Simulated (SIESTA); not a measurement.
# Energy of BiTe along an even scaling of the cell

System: BiTe (Fm-3m, 2 atoms in the cell).
Method: Kohn-Sham DFT of a periodic cell, LDA, PseudoDojo 0.4 standard, converted to PSML, no spin polarisation (SIESTA 5.4.2).

The 7 runs differ only in the geometry, by an even scaling of the cell at fixed fractional positions. The structure derives from an entry of the Crystallography Open Database.

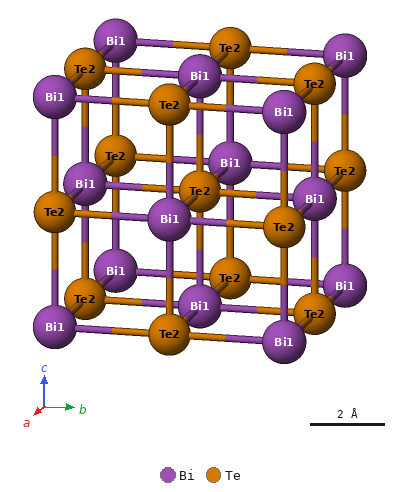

Figure 1. The structure of run 4 (ball-and-stick view of the cell 4 times as large as that of the calculation, set on its symmetry axes, seen slightly off an axis; atoms are numbered from 1 in the order of the input). An atom can appear more than once, as a periodic image.

**Input of run 4**
```
SystemName                      BiTe
SystemLabel                     BiTe
NumberOfSpecies                 2
NumberOfAtoms                   2
%block ChemicalSpeciesLabel
  1  83 Bi
  2  52 Te
%endblock ChemicalSpeciesLabel

LatticeConstant                 1.0 Ang
%block LatticeVectors
     0.0000000000     3.2350000000     3.2350000000
     3.2350000000     0.0000000000     3.2350000000
     3.2350000000     3.2350000000     0.0000000000
%endblock LatticeVectors
AtomicCoordinatesFormat         Fractional
%block AtomicCoordinatesAndAtomicSpecies
     0.0000000000     0.0000000000     0.0000000000  1  Bi
     0.5000000000     0.5000000000     0.5000000000  2  Te
%endblock AtomicCoordinatesAndAtomicSpecies

%block kgrid.MonkhorstPack
    7   0   0  0.0
    0   7   0  0.0
    0   0   7  0.0
%endblock kgrid.MonkhorstPack
XC.Functional                   LDA
XC.Authors                      PW92
PAO.BasisSize                   DZP
PAO.EnergyShift                 0.003 Ry
Mesh.Cutoff                     500 Ry
OccupationFunction              FD
ElectronicTemperature           0.05 eV
MaxSCFIterations                120
SCF.MustConverge                false
SCF.Mixer.Method                Pulay
SCF.Mixer.Weight                0.25
SCF.Mixer.History               8
SCF.DM.Tolerance                5.0e-05
SCF.H.Tolerance                 1.0e-03 eV
WriteForces                     true
Charge.Mulliken                 end
BandLinesScale                  ReciprocalLatticeVectors
%block BandLines
    1    0.000000   0.000000   0.000000  \Gamma
   12    0.500000   0.000000   0.500000  X
    6    0.500000   0.250000   0.750000  W
    4    0.375000   0.375000   0.750000  K
   13    0.000000   0.000000   0.000000  \Gamma
   11    0.500000   0.500000   0.500000  L
    8    0.625000   0.250000   0.625000  U
    4    0.500000   0.250000   0.750000  W
    9    0.500000   0.500000   0.500000  L
    8    0.375000   0.375000   0.750000  K
    1    0.625000   0.250000   0.625000  U
    4    0.500000   0.000000   0.500000  X
%endblock BandLines
%block PAO.Basis
  Bi 4
  n=6 0 2
    5.772 0.000
  n=6 1 2
    8.049 0.000
  n=5 2 2
    3.889 0.000
  n=6 2 1
    8.049
  Te 4
  n=5 0 2
    5.613 0.000
  n=5 1 2
    7.253 0.000
  n=4 2 2
    3.260 0.000
  n=5 2 1
    7.253
%endblock PAO.Basis
```

Command:
```bash
siesta < BiTe.fdf > BiTe.out 2>&1
```

Run 5 has the same physical settings and fractional positions; its lattice vectors (Å) are:
```
   0.000000    3.256424    3.256424
   3.256424    0.000000    3.256424
   3.256424    3.256424    0.000000
```

**Results, with one run withheld**

```csv
run,volume per atom (Å³),"free energy per atom, from the lowest run given (meV)",pressure (GPa)
1,31.824,3.14,1.36
2,32.501,0.00,0.17
3,33.178,1.62,−0.90
4,33.855,7.53,−1.86
5,34.532,?,?
6,35.209,30.36,−3.47
7,35.886,46.53,−4.15
```

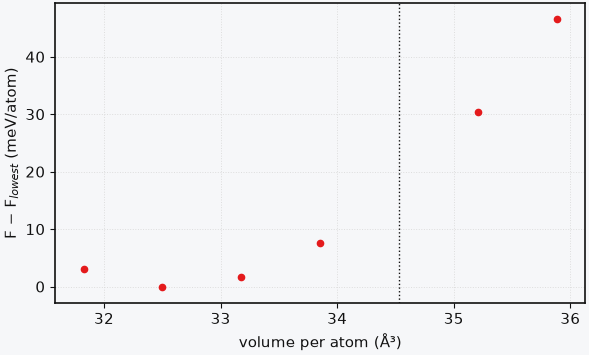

Figure 2. Free energy per atom of the runs given; the dotted line marks run 5.

What should run 5 give?

A cubic polynomial in V^(−2/3) (the Birch–Murnaghan form), fitted to the 6 runs given, misses them by at most 0.01 meV per atom. With x = V^(−2/3) − 0.09586 Å⁻², it reads F = 5.7542 − 5416.5 x + 1.2574e+06 x² + 2.7931e+06 x³ (meV per atom). At run 5 it gives 17.24 meV per atom, and the run itself gives 17.25. The slope of the fit gives a pressure −dF/dV of −2.72 GPa there, and the run prints −2.72 GPa. The fit has its minimum at 32.596 Å³ per atom, where V d²F/dV² gives 53.5 GPa: the bulk modulus at this level, since symmetry fixes the shape and the positions.

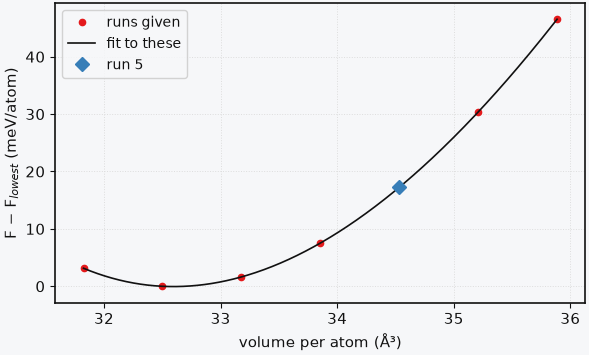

Figure 3. The fit and the withheld run.

**Some lines of the output (run 5)**
```
[...]
outcell: Cell volume (Ang**3)        :     69.0642
stepf: Fermi-Dirac step function
siesta: Etot    =     -5075.582488
siesta: FreeEng =     -5075.602096
        iscf     Eharris(eV)        E_KS(eV)     FreeEng(eV)     dDmax    Ef(eV) dHmax(eV)
siesta: E_KS(eV) =            -5075.6594
siesta: E_KS - E_eggbox =     -5075.6594
siesta: Etot    =     -5075.659373
siesta: FreeEng =     -5075.679628
siesta:         Fermi =      -4.031057
siesta: Cell volume =         69.064206 Ang**3
    Orbital volume contribution        =           2.082012 eV
```

Notes: Points of doubt noted for this run: mulliken charges of long orbitals. Spin–orbit coupling is left out, which matters for Bi. With a small basis of atomic orbitals these values can differ much from converged plane-wave results.

Wall time of the runs with 2 atoms in the input: LDA single point (6 runs), 22 to 26 s each; LDA band structure, 26 s. They ran on one thread of Arm Neoverse V1. Launch command of the longest: `siesta BiTe.fdf > BiTe.out 2>&1`. This isn't a like-for-like benchmark. The hosts were shared with other jobs, which can slow a run.
